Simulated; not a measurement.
Take the following structure.

```
CELL_PARAMETERS angstrom
5.17892 0.00000 0.00000
0.00000 2.89600 0.00000
-2.58946 0.00000 4.48508
ATOMIC_POSITIONS crystal
Ta 0.34727 0.50000 0.69454
Ta 0.68060 0.50000 0.36120
Ta 0.01394 0.00000 0.02787
N 0.39337 0.00000 0.00000
N 0.60663 0.00000 0.60663
N 0.00000 0.00000 0.39337
```

Give a crystallographic description of this input.

The stoichiometry is TaN. It is primitive monoclinic, space group Pm (No. 6). The cell has 6 atoms, namely 3 Ta, 3 N. N is coordinated by five Ta at 1.93 to 2.24 Å. Ta takes three kinds of site: 1b with six N and five Ta (2.07 to 2.23 Å to N, 2.90 to 2.99 Å to Ta); 1b with six N and five Ta (2.08 to 2.24 Å to N, 2.90 to 2.99 Å to Ta); 1a with three N and two Ta in a distorted trigonal bipyramidal arrangement (1.93 to 2.15 Å to N, 2.90 Å to Ta). Some metal-metal contacts may not be counted. The bonds build a three-dimensional framework.

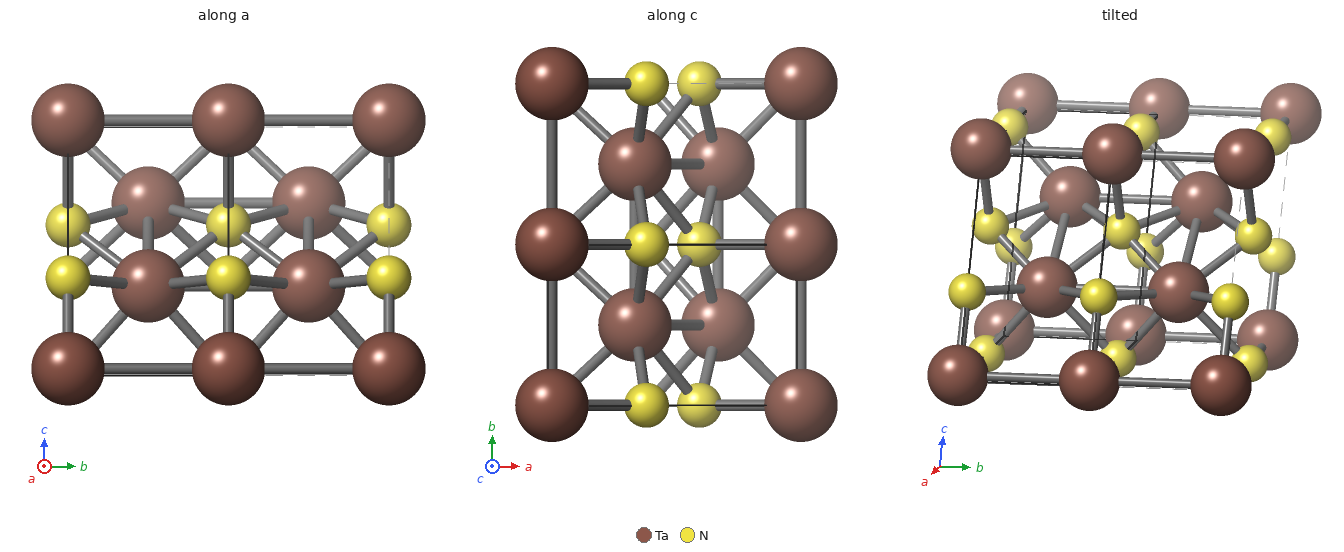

Ball-and-stick drawing of the structure, looking along the a axis, along the c axis and slightly off an axis. The picture spans 1×2×1 cells, one conventional unit cell being drawn with solid lines. Colours: tantalum brown, nitrogen yellow.

The structure comes from a structure as deposited in the Crystallography Open Database. The cell was then strained or its atoms displaced on purpose. It was the input of a calculation with the program.

At this level of theory the cell isn't at rest (force components up to 2.7 eV/Å), so its distances can differ from those at equilibrium, the more so the softer the solid.

The PBEsol single point behind this (6 atoms in its input) took 3.5 min of wall time on one thread of Arm Neoverse N1, with a peak memory of 1.2 GiB. Launch command: `dft run input.yaml --threads 1 --pin off --max-ram 2560MiB --backend cpu --events-out ev --progress --plain --runs-dir out`. The host was shared with other jobs. The program was a development build.
